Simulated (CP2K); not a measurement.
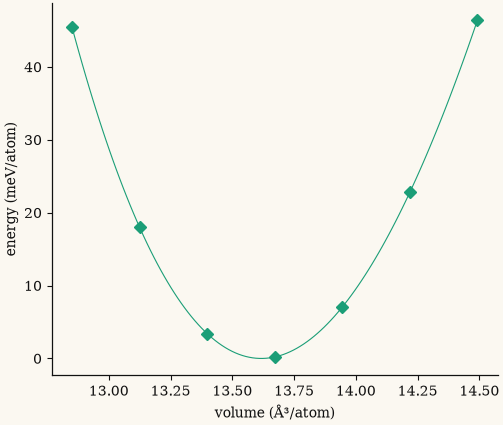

The picture above shows the energy against volume.

Computed with CP2K 2026.2: DFT in Gaussian orbitals with a plane-wave density, no spin polarisation; energies at scaled volumes of the given cell, shape and fractions fixed, counted from the fit's minimum, third-order Birch-Murnaghan fit. Level: PBEsol.

**For which of these solids was it computed?**
A. TiRh, Pm-3m (No. 221)
B. C, Fd-3m (No. 227)
C. Rh, Fm-3m (No. 225)

C, Rh: energy from 0.20 meV/atom to 46.37 meV/atom, V0 13.62 Å³/atom, B0 300 GPa. The others give: C, energy from 0.01 meV/atom to 32.15 meV/atom, V0 5.678 Å³/atom, B0 442 GPa; TiRh, energy from 0.24 meV/atom to 79.99 meV/atom, V0 14.57 Å³/atom, B0 214 GPa.

Run times: 3 timed runs behind this (PBEsol equation of state) took 6 to 12 min of wall time each, on one thread of Arm Neoverse V2 or Intel Xeon 6975P-C (Granite Rapids). The hosts were shared with other jobs, which can slow a run.
